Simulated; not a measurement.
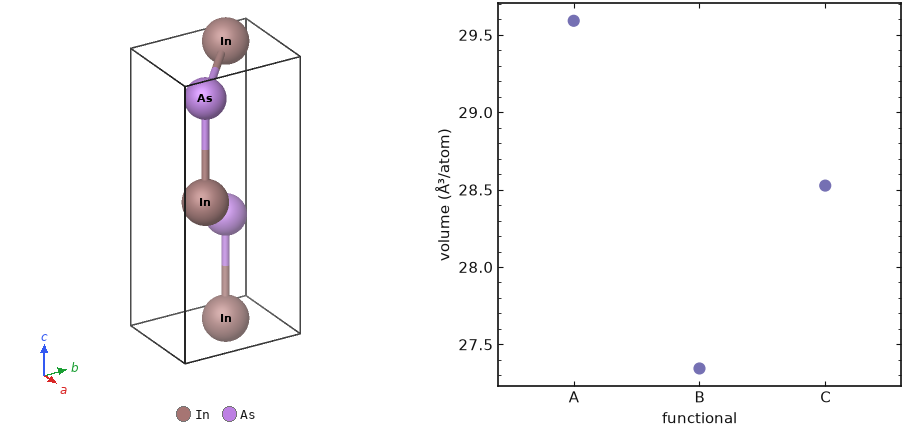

The picture above shows the volume by functional for InAs, space group P6_3mc (No. 186). The labels are replaced by letters. In alphabetical order the cases are: LDA; PBE; PBE+D3(BJ). The conventional cell is drawn beside the plot.

The cell holds 4 atoms.

Computed with an electronic-structure code: volume and cell lengths of one structure relaxed by several density functionals; plane waves with PAW datasets, Γ-centred k mesh. All runs: no spin polarisation.

| setting | value |
| --- | --- |
| occupations | Gaussian |
| smearing width | 0.1 eV |

The space group named is that of the starting cell.

Q: Which letter stands for which functional?

A: A: PBE (29.6 Å³/atom); B: LDA (27.3 Å³/atom); C: PBE+D3(BJ) (28.5 Å³/atom).

Keep in mind: the gap is small or closes, and spin-orbit coupling could change it.

Timing: 3 of the runs behind this (inputs of 4 atoms) took 85 s to 1.7 min of wall time each, on one thread of Intel Xeon Platinum 8488C (Sapphire Rapids). The hosts were shared with other jobs. The program was a development build.
